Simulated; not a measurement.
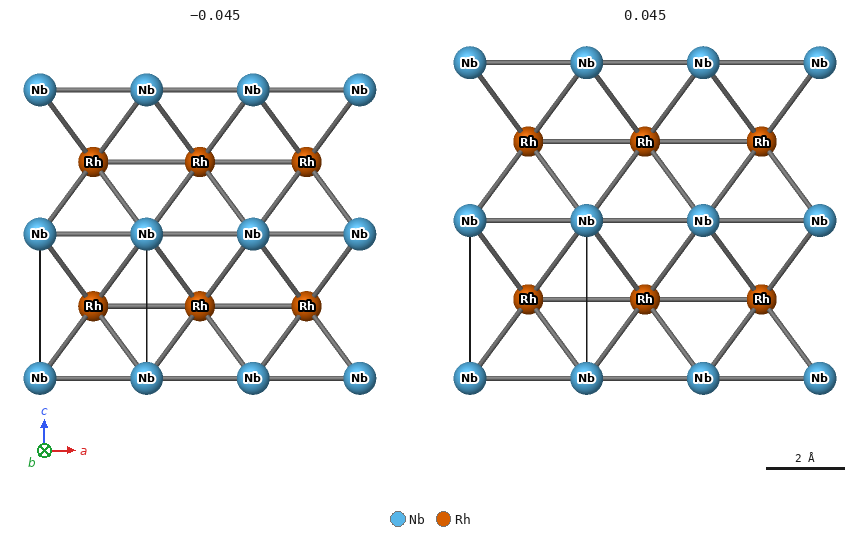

A crystal of NbRh (set up in P4/mmm), under equal strain along all axes (cell held, atoms fixed by symmetry), with energies (extrapolated to zero smearing) counted from the relaxed crystal, which is the row at zero. The picture shows the first and the last member. Style: ball-and-stick. Shown: the cell of the calculation, repeated 3 × 1 × 2 with one cell outlined, along the b axis.

Computed with an electronic-structure code: DFT PBE, scalar-relativistic, plane waves, PAW. Set-up: plane-wave cutoff 420 eV; k-point mesh 14 × 14 × 12; occupations gaussian; smearing width 0.1 eV; no spin polarisation.

```tsv
strain	energy (meV/atom)	a (Å)	c (Å)
−0.045	231.93	2.734	3.699
−0.03	97.46	2.777	3.757
−0.015	?	?	?
0.0	0.00	2.863	3.874
0.015	21.29	2.906	3.932
0.03	80.43	2.949	3.990
0.045	171.75	2.992	4.048
```

### One row is withheld. What does the calculation give there?

A parabola through three neighbouring rows (−0.045, −0.03, 0.0) gives, with Lagrange weights, (−0.3333)(231.93) + (1.0000)(97.46) + (0.3333)(0.00) = 20.16 meV/atom. The calculation gives 22.97 meV/atom (a = 2.820 Å, c = 3.815 Å). The estimate is 2.81 meV/atom too low. From the first member to the last: Nb–Nb 2.734 → 2.992 Å, Rh–Rh 2.734 → 2.992 Å, Nb–Rh 2.676 → 2.928 Å.

The whole series:

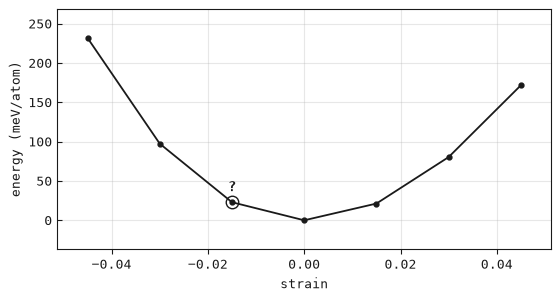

Time and hardware: 7 of the runs behind this (PBE single point; inputs of 2 atoms) took 5.2 to 6.5 s of wall time each (median 5.9 s), on one thread (processor not recorded). The program was a development build.
